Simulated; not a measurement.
**Rh: density, localisation and related maps**

Input

```
crystal:
  lattice:
    - [2.7309790422, 0.0, 0.0]
    - [-1.3654895211, 2.3650972278, 0.0]
    - [0.0, 0.0, 4.428489]
  atoms:
    - { symbol: Rh, position: [0.6666666667, 0.3333333333, 0.75], spin: 0.8 }
    - { symbol: Rh, position: [0.3333333333, 0.6666666667, 0.25], spin: 0.8 }
magnetization:
  spin_polarized: true
  initial_magnetization: 1.6
  spin_locking: { lock_magnetization: hard }
kpoints:
  mp_grid: { grid: [16, 16, 9] }
scf:
  occupations: { method: fermi_dirac, width: 0.05 }
  lower_state_search: "off"
hamiltonian:
  xc: lda
  pseudopotentials: { kind: paw }
output:
  forces: true
  stress: true
  eigenvalues: true
  write_density: true
  write_potential: true
  elf: true
  volumetric_format: npy
```

Launched as:

```sh
dft run input.yaml --threads 1 --pin off --max-ram 3072MiB --backend cpu --events-out ev --progress --plain --runs-dir out
```

Below, planes, directions and counts refer to the conventional cell (a = 2.73 Å, b = 2.73 Å, c = 4.43 Å, α = 90.00°, β = 90.00°, γ = 120.00°).

Space group P6₃/mmc; a cell that goes back to a database of computed crystals (as listed there, or changed since), not necessarily the ambient phase; computed pressure about −16 GPa in this cell; spin-polarised.

Method: DFT, LDA, PAW with the program's default frozen-core files, scalar-relativistic.

Core electrons are frozen (PAW), and the valence fields are smoothed inside the atomic spheres.

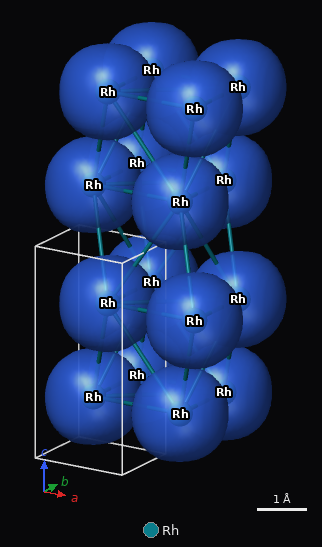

Figure 1. Isosurfaces of the spin density (up minus down) at +0.04 (blue) and −0.04 e/Å³ (red), seen at an oblique angle. Sticks mark near contacts.

Question: Where is the spin, and how is it ordered?

Answer: The largest spin moments sit on Rh: +0.8 μB (×2) in one cell of 2 atoms: parallel moments (a ferromagnetic arrangement) in this solution. The cell of the calculation (2 atoms) carries 1.6 μB of net spin moment. Only one sign reaches the isovalue.

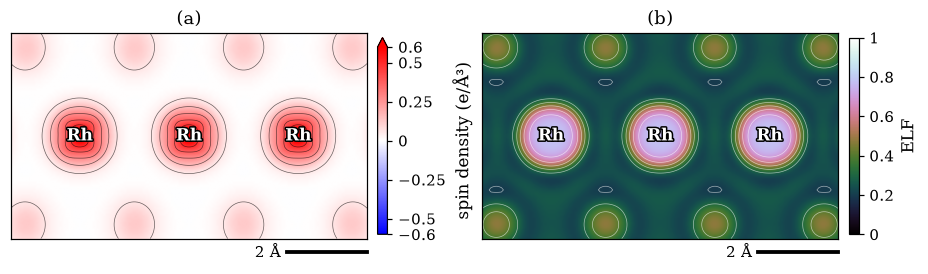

Figure 2. (a) spin density; (b) ELF on the (100) plane of the conventional cell.

Question: What do the fields say about this system?

Answer: The plane passes through Rh nuclei. Atoms just off the plane (Rh, 0.8 Å away) can leave unmarked features too. Rh–Rh (2.73 Å): the ELF is about 0.25 at the midpoint: no localised pair shows between them. The features right at Rh lie inside the PAW spheres, where the map follows smoothed inner orbitals and isn't to be read closely.

Question: Does the calculation give a band gap?

Answer: It is gapless in this calculation (a metal or semimetal).

The run behind this (2 atoms in its input) took 11 s of wall time on one thread of Arm Neoverse V1, with a peak memory of 0.39 GiB. The host was shared, so the time is rough. The program was a development build.
